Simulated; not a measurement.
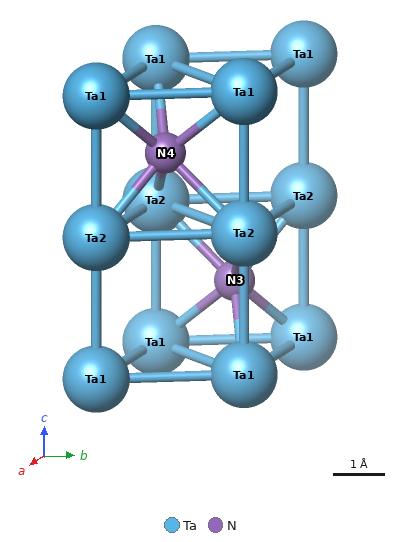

**Figure 1.** The structure as given in the input (ball-and-stick view of the cell of the calculation, seen slightly off an axis; atoms are numbered from 1 in the order of the input).

## Single-point calculation, with input and output: TaN

The run: single-point calculation of TaN (P6₃/mmc, 4 atoms in the cell). Method and program: DFT, PBE, plane waves, PAW, no spin polarisation.

The structure derives from an entry of the Crystallography Open Database. Figures and captions count atoms from 1; the log counts them from 0 in places.

**Output**
```
Warning: output.stress: scf.convergence.dr2_threshold = 1e-9 eV is looser than the 4e-10 eV advised for a printed stress (1e-10 eV for each atom of the cell: 4). What an SCF threshold leaves in a stress goes as its square root, and in the free energy as the threshold itself, and one threshold admits the most on a small cell: of the crystals measured, under no hybrid functional and no lock of the moments, on runs that ended without the residual-converged pass, on stresses that held no estimate of that error, the worst erred by over 100 MPa in a component at 1e-7 eV an atom and by under 5 at 1e-10. Set scf.convergence.dr2_threshold to 4e-10 eV or tighter. The threshold is an SCF's pass mark: one that does not reach it within its budget of iterations ends unconverged, or closes short of it on a stop that the run arms, and scf.convergence.dr2_threshold's page says what that costs each kind of run
Engine: dft, x86_64-unknown-linux-gnu
Pseudopotentials: kind: paw
Pseudopotential: Ta, paw, valence charge 13, recommended cutoff 420 eV (normal), Ta.paw
Pseudopotential: N, paw, valence charge 5, recommended cutoff 420 eV (normal), N.paw
Functional definition: PBE
  parameter kappa = 0.804
  parameter beta = 0.06672455060314922
  exchange = pbe_x(kappa = kappa, mu = beta*pi^2/3)
  correlation = pbe_c(beta = beta)
Crystal: 4 atoms, lattice volume = 43.059 Å³
Basis set: ecut = 420 eV, 835 PW (Γ), exchange–correlation on 40×40×80 points (8 copies of the dense FFT grid, shifted against one another)
Bands: 22, of which v1, the nominal top of the filled ones, is band 18 counted from 1 (17 counted from 0)
Symmetry: 24 space group operations
Space group: P63/mmc (ITA 194), of the structure as read, at distance tolerance 3.5e-5 Å
k-points: 366 of 5760
Non-local potential: Ta, projectors of the file, l = 0: 3, l = 1: 2, l = 2: 2, l = 3: 1
Non-local potential: N, projectors of the file, l = 0: 2, l = 1: 2, l = 2: 1
PAW form: soft (Blöchl's): semilocal exchange-correlation on the pseudo side does not see the compensation charge
PAW one-centre angular grid: Ta, 590 points (default); XC on 64 Gauss nodes
PAW one-centre angular grid: N, 110 points (default); XC on 64 Gauss nodes
Initial density: superposition of atomic densities (neutral atoms: chi_scale 0, normalization atom), corrected by the library's trained network
Initial wavefunctions: pseudopotential atomic-orbital guess
Functional: x = pbe(κ = 0.804, μ = 0.2195149727645171), c = pbe(β = 0.06672455060314922)
SCF iter   1: F=—  HF=-20636.157303 eV  |F-HF|=—  |Δ(HF+E_count)|=         —  Δρ=7.12e-3  dr2=1.20e-2  ethr=1.77e-3  ⟨swp⟩=5.1  Hψ=35829  notcnv=0
preconditioner: auto → Kerker (q_TF=auto, 2.648 Å⁻¹)  [metal: Δε(μ)=0.000 eV  Ē_g=9.509 eV  σ=0.100 eV  W_gap=0.00  n_scr=10 (ndim 8)  ℏωp=25.3 eV  f_vac=0.000  D(μ)=1.34/eV (n_scr^D=4)]
SCF iter   2: F=—  HF=-20636.155897 eV  |F-HF|=—  |Δ(HF+E_count)|=   1.41e-3  Δρ=4.07e-3  dr2=4.51e-3  ethr=3.35e-5  ⟨swp⟩=1.0  Hψ=10991  notcnv=0
SCF iter   3: F=—  HF=-20636.155255 eV  |F-HF|=—  |Δ(HF+E_count)|=   6.42e-4  Δρ=1.08e-3  dr2=4.28e-4  ethr=1.25e-5  ⟨swp⟩=2.3  Hψ=11853  notcnv=0
SCF iter   4: F=—  HF=-20636.155155 eV  |F-HF|=—  |Δ(HF+E_count)|=   9.98e-5  Δρ=3.02e-4  dr2=2.76e-5  ethr=1.19e-6  ⟨swp⟩=2.0  Hψ=11575  notcnv=0
SCF iter   5: F=—  HF=-20636.155179 eV  |F-HF|=—  |Δ(HF+E_count)|=   2.41e-5  Δρ=5.69e-5  dr2=1.06e-6  ethr=7.66e-8  ⟨swp⟩=2.1  Hψ=12523  notcnv=0
SCF iter   6: F=—  HF=-20636.155179 eV  |F-HF|=—  |Δ(HF+E_count)|=   3.17e-8  Δρ=1.53e-5  dr2=7.67e-8  ethr=2.94e-9  ⟨swp⟩=2.1  Hψ=10848  notcnv=0
SCF iter   7: F=—  HF=-20636.155179 eV  |F-HF|=—  |Δ(HF+E_count)|=   5.92e-8  Δρ=2.14e-6  dr2=1.04e-9  ethr=2.13e-10  ⟨swp⟩=2.0  Hψ=11645  notcnv=0
SCF iter   8: F=-20636.155179 eV  HF=-20636.155179 eV  |F-HF|=1.82e-11  |Δ(HF+E_count)|=   1.21e-9  Δρ=2.96e-7  dr2=3.02e-11  ethr=2.78e-12  ⟨swp⟩=4.1  Hψ=26608  notcnv=0
the search or the solves at the SCF's close seem to have found levels that the self-consistency loop had missed (the run counts 1). By its estimate they hold under 1e-12 electrons; where the run keeps them, the occupations were computed again with them
SCF 1 converged in 8 iterations: F = -20636.155179 eV  dr2 = 3.02e-11
  greatest PAW one-centre occupation: 0.999 electrons in one spin orbital (limit 2), on the Ta atom at site 1 (counted from 0), in its partial waves of l = 0
SCF converged after 8 iterations
Free energy (F): -20636.155179 eV
Harris-Foulkes:  -20636.155179 eV  (|F-HF|=1.82e-11)
Internal energy: -20636.148627 eV  (E = F + TS)
E sigma→0 (E₀):  -20636.151903 eV
Entropy (-TS):   -0.006551 eV (-1.638 meV/atom)
Fermi energy:    20.357051 eV
--- Per-component energies (eV) ---
  E_band       = -100.345825
  E_kinetic    = 1000.778093
  E_local      = -1202.872035  (includes V_loc(G=0)·N_el)
  E_nonlocal   = 120.368365
  E_hartree    = 406.104399
  E_xc         = -560.188641
  E_vxc        = -565.160743  (∫ρ·V_xc dr)
  E_paw        = -17048.747895  (= ΣΔE_a)
  E_vpaw       = -265.668792  (= ΣTr[D̂ρ^β])
  E_aug_tail   = 0.000394  (compensation charges beyond the density's cutoff)
  E_ewald      = -3351.591308
  E_smearing   = -0.006551  (= −TS)
  E_closure    = 0.000000  (closes the sum)
  Σ components = -20636.155179   (vs F -20636.155179, Δ=0.00e0)
--- Forces (eV/Å), atoms counted from 1 ---
  atom   1  Ta    -0.00000000    -0.00000000     0.00000000
  atom   2  Ta     0.00000000    -0.00000000     0.00000000
  atom   3  N      0.00000000    -0.00000000     0.00000000
  atom   4  N      0.00000000     0.00000000     0.00000000
  max |Σ_I F_I| component: 1.48e-16 eV/Å
--- Stress (GPa, compression-positive) ---
       -0.013873       0.000000       0.000000
       -0.000000      -0.013873       0.000000
        0.000000       0.000000      15.210663
  P = ⅓ Tr σ = 5.0610 GPa (50.610 kbar)
--- Band table (eV; the first three rows and the last of 366) ---
  k-point 0: bands = ["-48.1071", "-48.0598", "-15.2966", "-14.4058", "-14.2334", "-14.2334", "-14.1576", "-14.1576", "2.6342", "5.1108", "11.0070", "15.1958", "15.1958", "16.0407", "16.8343", "18.1436", "18.1436", "20.0966", "20.0966", "20.7437", "20.7437", "23.1170"]
  k-point 1: bands = ["-48.1060", "-48.0610", "-15.2763", "-14.4293", "-14.2316", "-14.2316", "-14.1595", "-14.1595", "2.6846", "5.0290", "11.1195", "15.2381", "15.2381", "15.7264", "17.1277", "17.9590", "17.9590", "20.2819", "20.2819", "20.7771", "20.7771", "22.8913"]
  k-point 2: bands = ["-48.1026", "-48.0644", "-15.2171", "-14.4970", "-14.2263", "-14.2263", "-14.1649", "-14.1649", "2.8321", "4.8034", "11.4366", "15.1550", "15.3638", "15.3638", "17.5474", "17.5474", "17.6529", "20.6753", "20.6753", "20.8728", "20.8728", "22.2986"]
  k-point 365: bands = ["-47.9942", "-47.9942", "-14.9224", "-14.9224", "-14.9051", "-14.9051", "-14.6233", "-14.6233", "4.9464", "4.9464", "13.0580", "13.0580", "14.4555", "14.4555", "14.5596", "14.5596", "19.9549", "19.9549", "23.1023", "23.1023", "23.2836", "23.2836"]
```

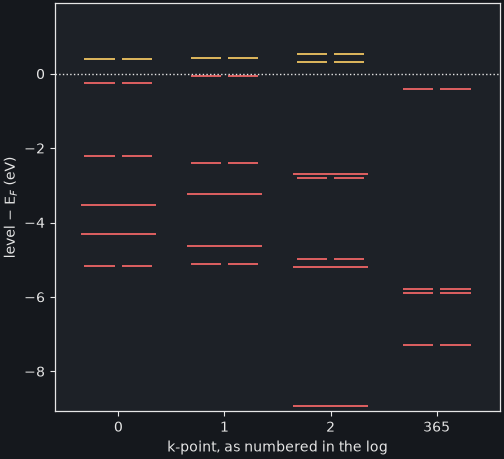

**Figure 2.** Kohn–Sham levels near the Fermi level (dotted) at the few k-points that the log prints; levels within 0.02 eV of each other stand side by side. The system is metallic on the full mesh.

This output came from the following input.

**Input file**
```yaml
crystal:
  lattice:
    - [2.9287579024, 0.0, 0.0]
    - [-1.4643789512, 2.536378745, 0.0]
    - [0.0, 0.0, 5.7965486001]
  atoms:
    - { symbol: Ta, position: [0.0, 0.0, 0.0] }
    - { symbol: Ta, position: [0.0, 0.0, 0.5] }
    - { symbol: "N", position: [0.3333333342, 0.6666666658, 0.25] }
    - { symbol: "N", position: [0.6666666658, 0.3333333342, 0.75] }
basis:
  ecutwfc: 420
kpoints:
  mp_grid: { grid: [24, 24, 10] }
hamiltonian:
  xc: pbe
scf:
  occupations: { method: gaussian, width: 0.1 }
  convergence: { dr2_threshold: 1.0e-09 }
output:
  forces: true
  eigenvalues: true
  stress: true
```

Command:
```bash
dft run input.yaml --threads 1 --pin off --max-ram 2560MiB --backend cpu --events-out ev --progress --plain --runs-dir out
```

**Summary**

| quantity | value |
| --- | --- |
| outcome | converged |
| space group (tolerance 0.01 Å) | P6₃/mmc (194) |
| electrons treated | 36 |
| free energy | −20636.1552 eV |
| Fermi energy | 20.357 eV |
| gap on the k-point mesh | none (metallic) |
| pressure | 5.06 GPa |
| largest force (length of the vector) | under 0.001 eV/Å |
| hardware | 1 thread of Intel Xeon (Emerald Rapids), 32 GiB of memory available, shared host |
| wall time | 11 s |
| peak memory | 0.59 GiB |

**Notes**

Settings noted for this run: scf.convergence.dr2_threshold set to 1e-09. The program warns: the SCF threshold is looser than advised for the printed stress. Spin–orbit coupling is left out, which matters for Ta.
